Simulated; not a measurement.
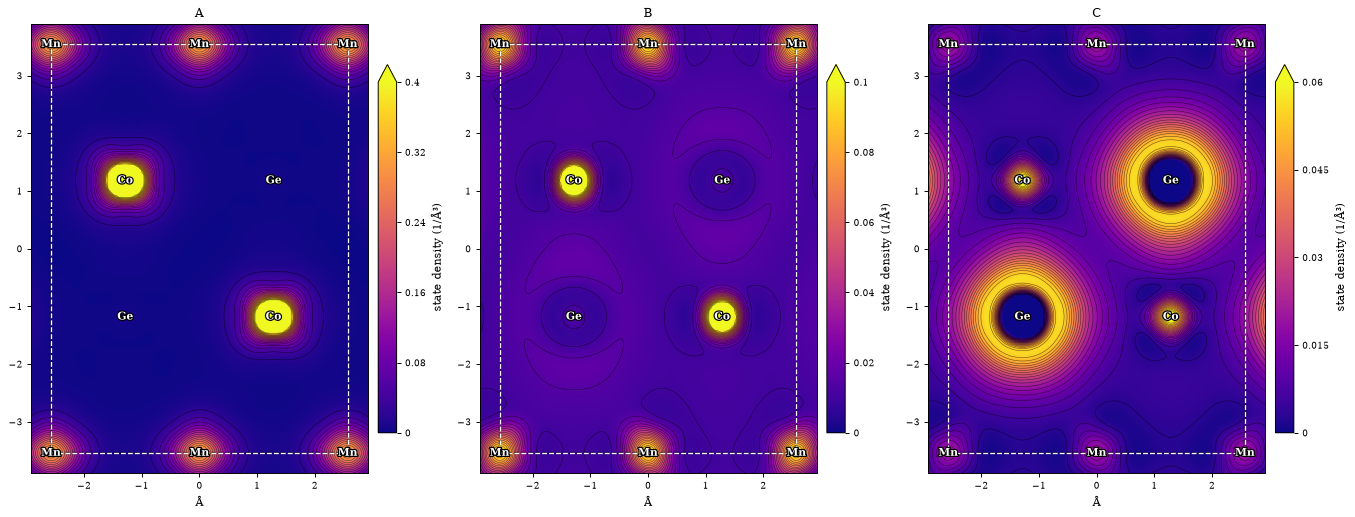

MnCoGe: densities of the states in three energy windows, on the (110) plane of the conventional cell.

Space group P6_3/mmc; spin-polarised. Net moment 6.2 μB in the 6-atom cell of the calculation; other magnetic orders weren't tried. The cell comes from a database of computed structures, not from a measurement.

Computed with DFT PBE, scalar-relativistic, plane waves, PAW.

Core electrons are frozen (PAW), so the fields are smoothed inside the atomic spheres.

```cif
data_structure
_symmetry_space_group_name_H-M 'P 1'
_symmetry_Int_Tables_number 1
_cell_length_a 4.0911
_cell_length_b 4.0911
_cell_length_c 5.1439
_cell_angle_alpha 90.000
_cell_angle_beta 90.000
_cell_angle_gamma 120.000
_cell_volume 74.56
loop_
_atom_site_label
_atom_site_type_symbol
_atom_site_fract_x
_atom_site_fract_y
_atom_site_fract_z
_atom_site_occupancy
Mn1 Mn 0.00000 0.00000 0.00000 1
Mn2 Mn 0.00000 0.00000 0.50000 1
Co1 Co 0.33333 0.66667 0.75000 1
Co2 Co 0.66667 0.33333 0.25000 1
Ge1 Ge 0.66667 0.33333 0.75000 1
Ge2 Ge 0.33333 0.66667 0.25000 1
```

> Match the panels to the energy ranges (zero at the Fermi level): −12.3 to −8.5 eV, −6.7 to −4.5 eV and −1.2 to 0.0 eV.

Panel A: −1.2 to 0.0 eV, the filled states just under the Fermi level, mainly Co 3d (55 %) and Mn 3d (35 %).
Panel B: −6.7 to −4.5 eV, the lower third of the occupied valence band, mainly Ge 4p (50 %), Mn 3d (15 %) and Co 3d (15 %).
Panel C: −12.3 to −8.5 eV, a separate group of bands, mainly Ge 4s (60 %), Co 4s (10 %) and Mn 4s (10 %).
The characters are Löwdin shares on a minimal set of atomic orbitals.

Run times: of two timed runs behind this (inputs of 6 atoms), the shorter took 54 s of wall time and the longer 2.4 min, on 2 threads of Arm Neoverse N1. Launch command: `dft run input.yaml --threads 2 --pin off --max-ram 4096MiB --backend cpu --events-out ev --progress --plain --runs-dir out`. The hosts were shared, so the times are rough. The program was a development build.
